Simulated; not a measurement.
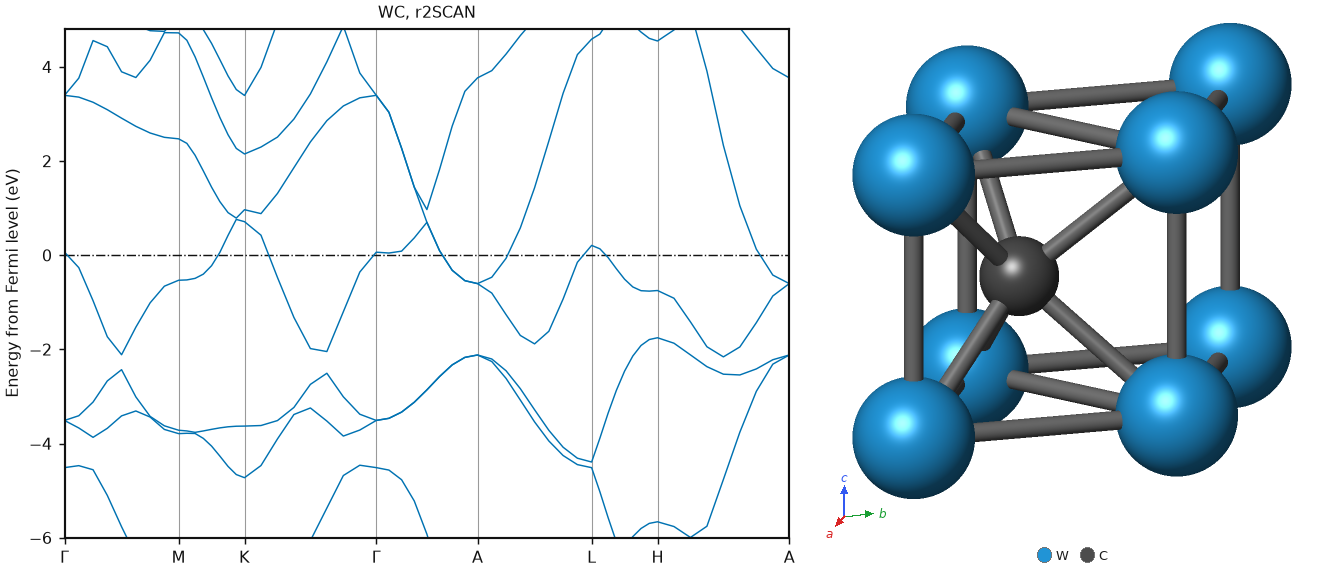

Band structure, beside the structure. Energies are counted from the Fermi level. The path runs straight from each named point to the next.

Calculation on WC, space group P-6m2 (No. 187), 2 atoms in the cell; a = 2.907 Å, c = 2.837 Å (hexagonal axes).

r2SCAN, all-electron LAPW, no spin polarisation, no spin-orbit coupling, 10×10×9 k mesh, Fermi-Dirac smearing of 0.05 eV.

Does this material conduct, going by its bands?

A metal: 2 bands cross the Fermi level along this path.

On which lines of the path do bands cross the Fermi level?

Bands cross the Fermi level on every line of the path.

Which levels at A lie nearest to the Fermi level?

At A the nearest levels lie 0.60 eV below and 3.77 eV above the Fermi level.

Spin-orbit coupling is left out, which matters for W. Bands are joined in order of energy, so crossings between the computed points show as kinks or gaps.

Run time: the r2SCAN band structure behind this (2 atoms in its input) took 31 s of wall time on one thread of Intel Xeon Platinum 8488C (Sapphire Rapids), with a peak memory of 0.45 GiB. The host was shared with other jobs. The program was a development build.
